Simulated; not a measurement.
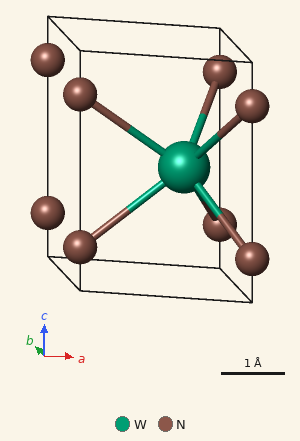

Phonons of crystalline WN2, space group P-6m2 (No. 187), at the zone centre. A ball-and-stick model of the cell of the calculation, seen slightly off an axis.

Level of theory: DFT PBE, scalar-relativistic, plane waves, PAW. Set-up: plane-wave cutoff 420 eV; k-point mesh 12 × 12 × 8; occupations fixed; no spin polarisation.

Frequencies are those without the non-analytic (LO–TO) term.

**Give the spectrum at this point.**

The calculation's cell holds 3 atoms, so there are 6 optical modes, in 4 levels. The optical modes span E′ + E″ + A₂″ + A₁′. No level is unstable.

| level | symmetry | frequency (cm⁻¹) | activity |
| --- | --- | --- | --- |
| 1 | E′ | 546 | infrared- and Raman-active |
| 2 | E″ | 624 | Raman-active |
| 3 | A₂″ | 728 | infrared-active |
| 4 | A₁′ | 1044 | Raman-active |

The modes drawn as arrows (one member of each degenerate set):

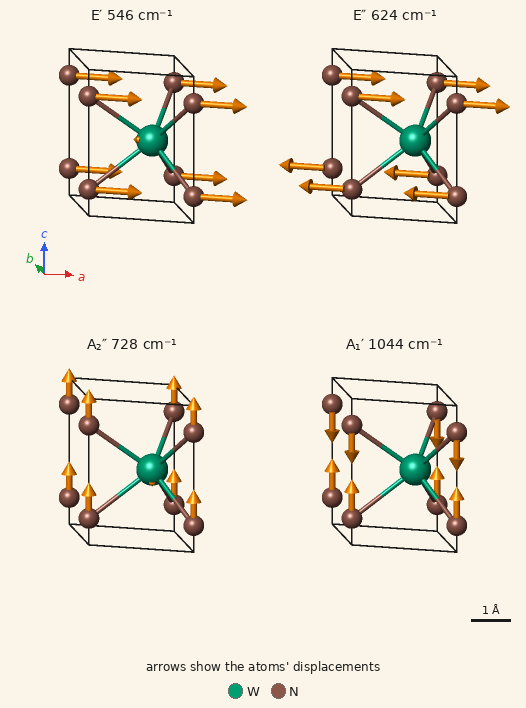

Time and hardware: a run of the PBE phonon calculation behind this took 16 min (wall time) on one thread of Intel Xeon at 2.5 GHz (Skylake/Cascade Lake), with a peak memory of 0.99 GiB. The host was shared, and the program was a development build.
